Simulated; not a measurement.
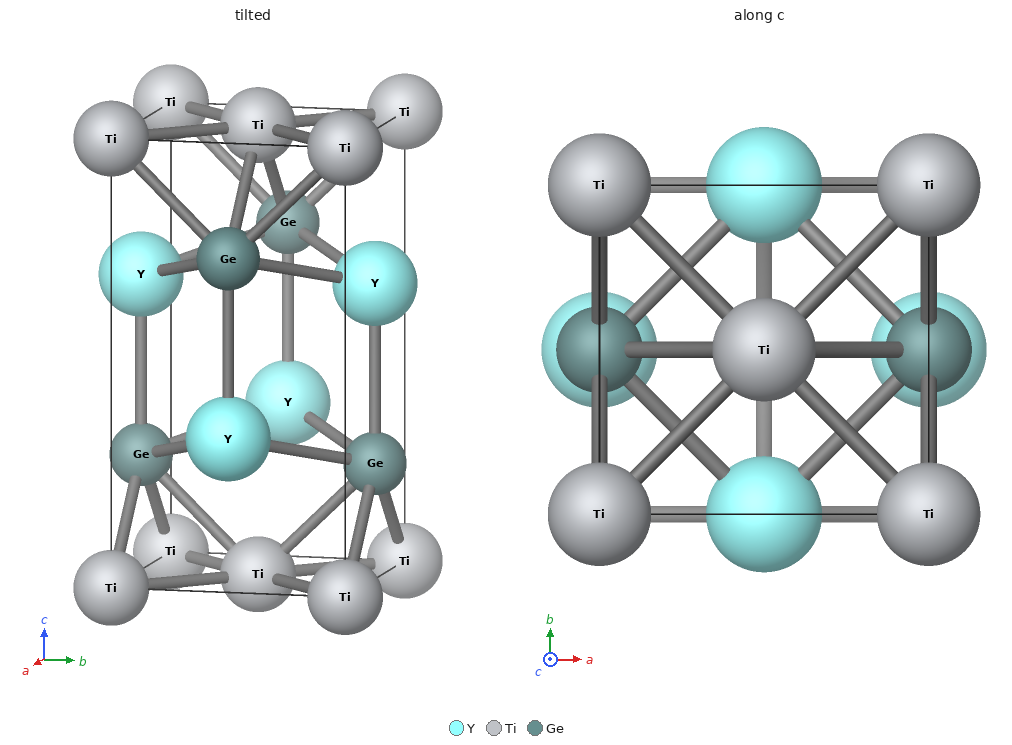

Structure drawing (ball-and-stick), viewed slightly off an axis and along the c axis. The conventional unit cell is outlined; an atom on or near a face, edge or corner is repeated at each equivalent position.

**Count the atoms and give the formula.**

YTiGe. The cell holds 2 Y, 2 Ti, 2 Ge, counting shared atoms by their share.

**What kind of lattice is this?**

Primitive tetragonal.

**Identify the space group.**

P4/nmm (No. 129), with Y on 2c, Ti on 2a and Ge on 2c.

**Structure type?**

PbFCl type.

**What kind of network do the bonds form?**

The bonds build a three-dimensional framework.

It goes back to a structure as deposited in the Crystallography Open Database. Earlier steps of the study may have refined or changed the cell and positions. It was set up as input for a calculation with the program.

Cost: the PBE single point behind this (6 atoms in its input) lasted 24 s of wall time on one thread (processor not recorded). The program was a development build.
